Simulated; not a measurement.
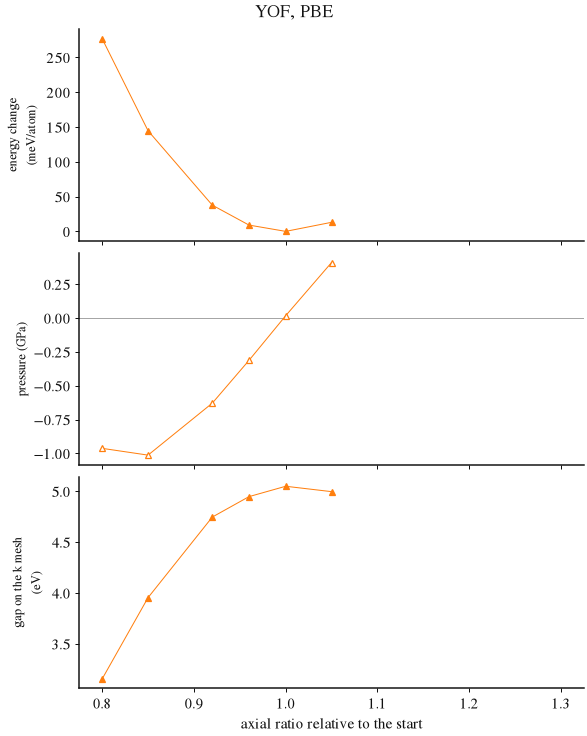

The figure shows the energy change, pressure and gap on the k mesh against relative axial ratio for YOF, space group P4/nmm (No. 129).

Starting cell:
```
CELL_PARAMETERS angstrom
3.85978 0.00000 0.00000
0.00000 3.85978 0.00000
0.00000 0.00000 5.49972
ATOMIC_POSITIONS crystal
Y 0.50000 0.00000 0.70956
Y 0.00000 0.50000 0.29044
O 0.00000 0.00000 0.50000
O 0.50000 0.50000 0.50000
F 0.50000 0.50000 0.00000
F 0.00000 0.00000 0.00000
```

Calculation: deformation of a crystal at fixed volume, lengths along the axis scaled against those across it, fractional coordinates fixed, by plane-wave density functional theory with PAW datasets, free energies less that of the undisturbed cell, pressure positive in compression; scalar-relativistic. Level: PBE, no spin polarisation.

wave cutoff 420 eV; k mesh 8×8×6; occupations Gaussian; smearing width 0.05 eV; k shift (0, 0, 0) (mesh steps); start relaxed; path tetragonal; axis direction (0, 0, 1) (Cartesian unit vector).

The points at relative axial ratio 1.10, 1.20 and 1.30 are left out of the plot. What values does the calculation give there?

```json
{"axial ratio relative to the start": "1.10", "energy change (meV/atom)": "50", "pressure (GPa)": "0.760", "gap on the k mesh (eV)": "4.650"}
{"axial ratio relative to the start": "1.20", "energy change (meV/atom)": "189", "pressure (GPa)": "1.318", "gap on the k mesh (eV)": "3.541"}
{"axial ratio relative to the start": "1.30", "energy change (meV/atom)": "404", "pressure (GPa)": "1.742", "gap on the k mesh (eV)": "2.286"}
```

Caveats: the atomic fractions, and in a volume scan the shape, are frozen while scaling, which makes layered, chain and framework solids too stiff.

Timing: 9 of the runs behind this (PBE single point; inputs of 6 atoms) took 3.3 to 4.9 s of wall time each (median 3.8 s), on one thread of Intel Xeon 6975P-C (Granite Rapids). Launch command: `dft run input.yaml --threads 1 --pin off --max-ram 2560MiB --backend cpu --events-out ev --progress --plain --runs-dir out`. The hosts were shared, so the times are rough. The program was a development build.
